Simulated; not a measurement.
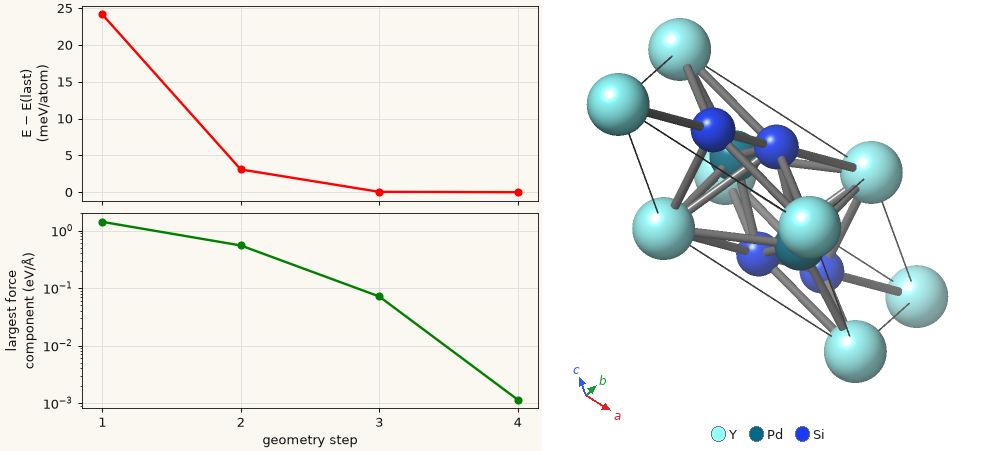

Beside the plot: the structure at the start.

History of a geometry optimisation. Only the atoms move.

- system: YSi₂Pd₂ (I4/mmm, 5 atoms in the cell)
- method: DFT, PAW plane waves, PBE; cutoff 420 eV, 6×6×6 k-mesh, Fermi–Dirac smearing of 0.1 eV, non-collinear spins

How did the optimisation end?

The optimisation met its thresholds at geometry 4, counting the start as the first. The energy fell by about 24 meV/atom from the first step to the last. The largest force component goes from about 1.4 eV/Å at the start to 1.1 × 10⁻³ eV/Å at the end.

The run behind this (5 atoms in its input) took 1.8 min of wall time on 2 threads of Arm Neoverse V2. The host was shared with other jobs. The program was a development build.
